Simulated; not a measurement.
**What a change does: geometry relaxation on AlN**

System: AlN (F-43m, 6 atoms in the cell).
Method of the first run: DFT PBE, scalar-relativistic, plane waves, PAW, no spin polarisation.

The structure derives from a Materials Project entry. Text and figures count atoms from 1; the logs count them from 0 in places.

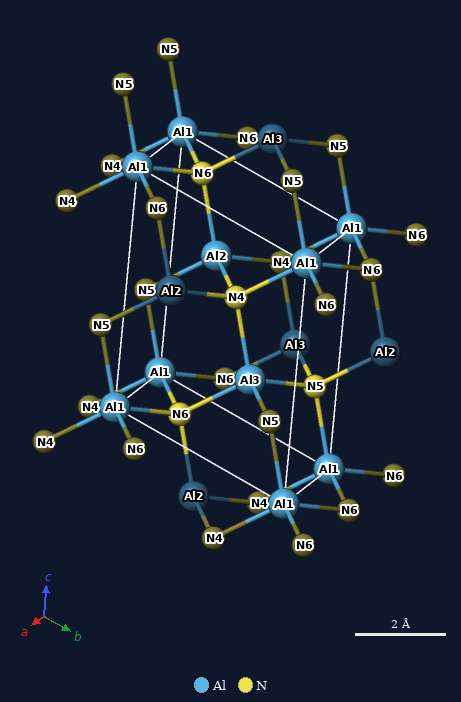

Fig. 1: The starting structure (ball-and-stick view of the cell of the calculation, seen slightly off an axis; neighbours outside the cell are drawn fainter; atoms are numbered from 1 in the order of the input).

**Input, the first run**
```yaml
crystal:
  lattice:
    - [0.0, 2.201621275, -2.201621275]
    - [4.4032425499, 0.0, 0.0]
    - [-2.201621275, -4.4032425499, -2.201621275]
  atoms:
    - { symbol: Al, position: [0.0, 0.0, 0.0] }
    - { symbol: Al, position: [0.3333333333, 0.3333333333, 0.6666666667] }
    - { symbol: Al, position: [0.6666666667, 0.6666666667, 0.3333333333] }
    - { symbol: "N", position: [0.8333333333, 0.5833333333, 0.6666666667] }
    - { symbol: "N", position: [0.1666666667, 0.9166666667, 0.3333333333] }
    - { symbol: "N", position: [0.5, 0.25, 0.0] }
basis:
  ecutwfc: 420
kpoints:
  mp_grid: { grid: [10, 10, 10] }
hamiltonian:
  xc: pbe
scf:
  occupations: { method: gaussian, width: 0.02 }
output:
  forces: true
  stress: true
  eigenvalues: true
relax:
  adjacent_minimum: "off"
  f_tol: 0.015
  max_steps: 60
  cell: { stress_tol: 0.15 }
```

Launched with:
```bash
dft run input.yaml --threads 1 --pin off --max-ram 2560MiB --backend cpu --events-out ev --progress --plain --runs-dir out
```

Hardware: 1 thread of Intel Xeon (Granite Rapids), 128 GiB of memory available, shared host.

**Output, shortened to warnings, some set-up lines, iterations and results (the first run)**
```
Basis set: ecut = 420 eV, 1217 PW (Γ), exchange–correlation on 48×60×80 points (8 copies of the dense FFT grid, shifted against one another)
Symmetry: 12 space group operations
k-points: 171 of 1000 (time reversal used)
Initial density: superposition of atomic densities (neutral atoms: chi_scale 0, normalization atom), corrected by the library's trained network
[...]
SCF iter   1: F=—  HF=-2772.632663 eV  |F-HF|=—  |Δ(HF+E_count)|=         —  Δρ=7.03e-4  dr2=9.94e-5  ethr=1.77e-3  ⟨swp⟩=6.7  Hψ=18266  notcnv=0
SCF iter   2: F=—  HF=-2772.633082 eV  |F-HF|=—  |Δ(HF+E_count)|=   4.19e-4  Δρ=3.34e-4  dr2=2.54e-5  ethr=4.14e-7  ⟨swp⟩=2.0  Hψ=6516  notcnv=0  defer=58
SCF iter   3: F=—  HF=-2772.633186 eV  |F-HF|=—  |Δ(HF+E_count)|=   1.05e-4  Δρ=1.03e-4  dr2=3.95e-6  ethr=1.06e-7  ⟨swp⟩=2.0  Hψ=4834  notcnv=0  defer=58
SCF iter   4: F=—  HF=-2772.633188 eV  |F-HF|=—  |Δ(HF+E_count)|=   1.35e-6  Δρ=2.02e-5  dr2=1.66e-7  ethr=1.65e-8  ⟨swp⟩=2.3  Hψ=4333  notcnv=0  defer=58
SCF iter   5: F=-2772.633188 eV  HF=-2772.633188 eV  |F-HF|=2.42e-9  |Δ(HF+E_count)|=   6.56e-8  Δρ=5.85e-6  dr2=1.08e-8  ethr=6.90e-10  ⟨swp⟩=2.7  Hψ=4971  notcnv=0  defer=58
[... 7 lines ...]
SCF iter   5: F=-2772.633188 eV  HF=-2772.633188 eV  |F-HF|=0.00e0  |Δ(HF+E_count)|=    0.00e0  Δρ=2.03e-8  dr2=1.74e-13  ethr=1.00e-12  ⟨swp⟩=1.0  Hψ=3078  notcnv=0
SCF iter   6: F=-2772.633188 eV  HF=-2772.633188 eV  |F-HF|=0.00e0  |Δ(HF+E_count)|=    0.00e0  Δρ=8.68e-9  dr2=3.03e-14  ethr=1.00e-12  ⟨swp⟩=1.0  Hψ=3078  notcnv=0
SCF iter   7: F=-2772.633188 eV  HF=-2772.633188 eV  |F-HF|=9.09e-13  |Δ(HF+E_count)|=  9.09e-13  Δρ=3.93e-9  dr2=5.63e-15  ethr=1.00e-12  ⟨swp⟩=1.0  Hψ=6860  notcnv=0
SCF 2 converged in 7 iterations: F = -2772.633188 eV  dr2 = 5.63e-15
relax step   2: F+E_penalty+E_count = -2772.63318758 eV  Δ(F+E_penalty+E_count) = -3.911e-11 eV  max|allowed force component| = 3.778e-6 eV/Å  Δτ_max = 0.0000 Å  P = -0.007 …
basis re-selected at this cell: Δ(F+E_penalty+E_count) = -3.911e-11 eV, ΔP = +0.000 GPa vs the last step (what re-selecting the basis moved, of the pressure what is left beyond the Pulay correction that the steps carried, after the strain that the cell walked since its last selection, with what the …
SCF converged after 7 iterations
Free energy (F): -2772.633188 eV
Harris-Foulkes:  -2772.633188 eV  (|F-HF|=9.09e-13)
Internal energy: -2772.633188 eV  (E = F + TS)
E sigma→0 (E₀):  -2772.633188 eV
Fermi energy:    8.377261 eV
--- Per-component energies (eV) ---
  E_band       = 41.206708
  E_kinetic    = 475.340000
  E_local      = -675.007809  (includes V_loc(G=0)·N_el)
  E_nonlocal   = 165.905725
  E_hartree    = 233.544518
  E_xc         = -304.629197
  E_vxc        = -322.736836  (∫ρ·V_xc dr)
  E_paw        = -1785.100495  (= ΣΔE_a)
  E_vpaw       = -69.383699  (= ΣTr[D̂ρ^β])
  E_aug_tail   = 0.000291  (compensation charges beyond the density's cutoff)
  E_ewald      = -882.686221
  E_smearing   = -0.000000  (= −TS)
  E_closure    = -0.000000  (closes the sum)
  Σ components = -2772.633188   (vs F -2772.633188, Δ=0.00e0)
--- Forces (eV/Å), atoms counted from 1 ---
  atom   1  Al     0.00000399    -0.00000000    -0.00000000
  atom   2  Al     0.00000399    -0.00000000    -0.00000000
  atom   3  Al     0.00000399    -0.00000000    -0.00000000
  atom   4  N     -0.00000356     0.00000000     0.00000000
  atom   5  N     -0.00000356     0.00000000     0.00000000
  atom   6  N     -0.00000356     0.00000000     0.00000000
  max |Σ_I F_I| component: 1.28e-6 eV/Å
--- Stress (GPa, compression-positive) ---
       -0.007410      -0.000000      -0.000000
       -0.000000      -0.007057      -0.000488
       -0.000000      -0.000488      -0.007057
  P = ⅓ Tr σ = -0.0072 GPa (-0.072 kbar)
--- Relaxed structure (1 steps of the walk, 1 accepted, 1 SCFs on fresh bases) ---
  F+E_penalty+E_count = -2772.63318758 eV   max|allowed force component| = 3.778e-6 eV/Å   (the final SCF, on the basis selected at the relaxed cell)
  cell:  # Å, volume = 64.0293 Å³
    - [6.30854464042395e-23, 2.2016212750166666, -2.2016212749833333]
    - [4.4032425499, -1.6666631781599758e-11, -1.666663178172593e-11]
    - [-2.201621274975, -4.403242549925, -2.201621274975]
  atoms:
    - { symbol: Al, position: [0.0, 0.0, -0.0] }
[...]
```

The input of the second run differs as follows (lines with − go, lines with + come):
```diff
+  max_iter: 50
+magnetization:
+  spin_polarized: true
+  initial_magnetization: 7
```

Predict how the results change.

The energy is the same within 0.01 meV per atom. With spin allowed, the absolute moment of the cell comes to 0.00 μB. The SCF takes 18 iterations over all geometry steps against 13. On the same kind of shared host the second run took about 2.9 times as long. The two runs start from different initial densities, which also moves the count.

**Output, shortened to warnings, some set-up lines, iterations and results (the second run)**
```
WARN: the starting moments were not kept: the SCF closed with an absolute magnetisation of 6.4e-7 μB, where they sum to 7 μB in size (6 sites). That is at most 0.1 of that sum. Measured as dr2_m measures the in/out step, that magnetisation stands 3.3e-14 eV from none, at or under the dr2_threshold of 1.0e-7 eV: it is no larger than a step whose dr2_m would equal this threshold. The system may …
Basis set: ecut = 420 eV, 1217 PW (Γ), exchange–correlation on 48×60×80 points (8 copies of the dense FFT grid, shifted against one another)
Symmetry: 12 space group operations
k-points: 171 of 1000 (time reversal used)
Initial density: superposition of atomic densities (chi_scale 0.1, normalization cell, long waves kept (reshape's long-wave potential 0.00 eV rms))
[...]
SCF iter   1: F=—  HF=-2749.208610 eV  |F-HF|=—  |Δ(HF+E_count)|=         —  Δρ=5.31e-2 (↑5.31e-2 ↓1.86e-2)  dr2=2.60e0  dr2_m=3.22e-1  M=7.000 μB ∫|m|=7.000 μB  β_m=1.00  …
SCF iter   2: F=—  HF=-2772.558386 eV  |F-HF|=—  |Δ(HF+E_count)|=         —  Δρ=1.23e-1 (↑6.10e-2 ↓1.23e-1)  dr2=9.98e0  dr2_m=3.82e0  M=0.000 μB ∫|m|=0.482 μB  β_m=0.30  …
SCF iter   3: F=—  HF=-2771.256565 eV  |F-HF|=—  |Δ(HF+E_count)|=    1.30e0  Δρ=6.34e-2 (↑6.12e-2 ↓6.34e-2)  dr2=9.48e-1  dr2_m=2.02e0  M=0.000 μB ∫|m|=0.361 μB  β_m=0.30  …
SCF iter   4: F=—  HF=-2771.848176 eV  |F-HF|=—  |Δ(HF+E_count)|=   5.92e-1  Δρ=4.85e-2 (↑4.85e-2 ↓3.97e-2)  dr2=2.49e-1  dr2_m=1.03e0  M=0.000 μB ∫|m|=0.278 μB  β_m=0.30  …
SCF iter   5: F=—  HF=-2772.223228 eV  |F-HF|=—  |Δ(HF+E_count)|=   3.75e-1  Δρ=2.98e-2 (↑2.91e-2 ↓2.98e-2)  dr2=1.90e-3  dr2_m=5.07e-1  M=0.000 μB ∫|m|=0.212 μB  β_m=0.30  …
[... 12 lines ...]
SCF iter   1: F=—  HF=-2772.633188 eV  |F-HF|=—  |Δ(HF+E_count)|=         —  Δρ=3.39e-8 (↑3.39e-8 ↓2.62e-8)  dr2=1.06e-12  dr2_m=1.66e-13  M=0.000 μB ∫|m|=0.000 μB  β_m=0.30  …
SCF iter   2: F=—  HF=-2772.633188 eV  |F-HF|=—  |Δ(HF+E_count)|=   2.64e-7  Δρ=2.56e-8 (↑1.95e-8 ↓2.56e-8)  dr2=9.45e-13  dr2_m=9.93e-14  M=0.000 μB ∫|m|=0.000 μB  β_m=0.24  …
SCF iter   3: F=-2772.633188 eV  HF=-2772.633188 eV  |F-HF|=9.09e-13  |Δ(HF+E_count)|=  1.36e-12  Δρ=1.77e-8 (↑1.41e-8 ↓1.77e-8)  dr2=3.00e-13  dr2_m=8.37e-14  M=0.000 μB …
SCF 2 converged in 3 iterations: F = -2772.633188 eV  dr2 = 3.00e-13
relax step   2: F+E_penalty+E_count = -2772.63318758 eV  Δ(F+E_penalty+E_count) = +4.547e-13 eV  max|allowed force component| = 3.799e-6 eV/Å  Δτ_max = 0.0000 Å  P = -0.007 …
basis re-selected at this cell: Δ(F+E_penalty+E_count) = +4.547e-13 eV, ΔP = -0.000 GPa vs the last step (what re-selecting the basis moved, of the pressure what is left beyond the Pulay correction that the steps carried, after the strain that the cell walked since its last selection, with what the …
SCF converged after 3 iterations
Magnetization: 0.0000 μB (12.0000 up, 12.0000 down)
Absolute magnetization: 0.0000 μB (∫|ρ↑−ρ↓|, with the PAW one-centre terms)
Spin contamination: 0.0000 ħ² per cell (⟨S²⟩ above its minimum at these occupations)
Per-site moments (μB) at R_I (Å): [(1.8118897229939755e-9, 0.7864972308718003), (1.8118896865107494e-9, 0.7864972308718005), (1.8118897578298549e-9, 0.7864972308718001), (3.629389333352612e-8, 0.7864972308718001), (3.629389326575079e-8, 0.7864972308718005), (3.629389328256206e-8, …
Free energy (F): -2772.633188 eV
Harris-Foulkes:  -2772.633188 eV  (|F-HF|=9.09e-13)
Internal energy: -2772.633188 eV  (E = F + TS)
E sigma→0 (E₀):  -2772.633188 eV
Fermi energy:    8.377260 eV
--- Per-component energies (eV) ---
  E_band       = 41.206703
  E_kinetic    = 475.340007
  E_local      = -675.007826  (includes V_loc(G=0)·N_el)
  E_nonlocal   = 165.905727
  E_hartree    = 233.544528
  E_xc         = -304.629198
  E_vxc        = -322.736838  (∫ρ·V_xc dr)
  E_paw        = -1785.100496  (= ΣΔE_a)
  E_vpaw       = -69.383699  (= ΣTr[D̂ρ^β])
  E_aug_tail   = 0.000291  (compensation charges beyond the density's cutoff)
  E_ewald      = -882.686221
  E_smearing   = -0.000000  (= −TS)
  E_closure    = 0.000000  (closes the sum)
  Σ components = -2772.633188   (vs F -2772.633188, Δ=0.00e0)
--- Forces (eV/Å), atoms counted from 1 ---
  atom   1  Al     0.00000400    -0.00000000    -0.00000000
  atom   2  Al     0.00000400    -0.00000000    -0.00000000
  atom   3  Al     0.00000400    -0.00000000    -0.00000000
  atom   4  N     -0.00000360     0.00000000     0.00000000
  atom   5  N     -0.00000360     0.00000000     0.00000000
  atom   6  N     -0.00000360     0.00000000     0.00000000
  max |Σ_I F_I| component: 1.20e-6 eV/Å
--- Stress (GPa, compression-positive) ---
       -0.007411      -0.000000      -0.000000
       -0.000000      -0.007058      -0.000488
       -0.000000      -0.000488      -0.007058
  P = ⅓ Tr σ = -0.0072 GPa (-0.072 kbar)
[...]
```

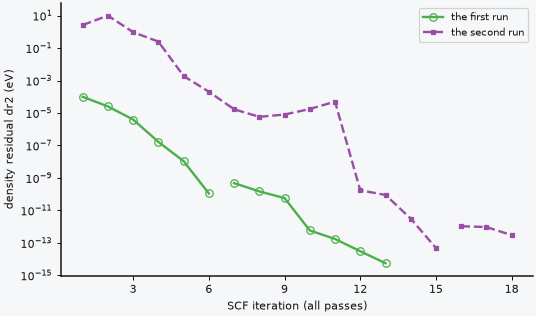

Fig. 2: Convergence of the two runs: density residual dr2 against the SCF iteration. A break in a curve parts two SCF passes. The first run takes 13 iterations in all, and the second run takes 18.

**The two runs side by side**

```tsv
quantity	the first run	the second run
outcome	converged	converged
free energy per atom (eV)	−462.1055	−462.1055
gap on the mesh (eV)	3.31	3.31
pressure (GPa)	−0.01	−0.01
largest force (eV/Å)	0.000	0.000
SCF iterations	13	18
irreducible k-points	171	171
net moment of the cell (μB)	–	0.00
absolute moment of the cell (μB)	–	0.00
wall time (shared host)	20 s	56 s
```

For the second run: This input holds a deliberate fault: a spin that needn't suit the system (`magnetization`). It hardly changed the energy here: the run converged to that of the sound run within 1 meV per atom. Warnings: starting moments were lost or changed.
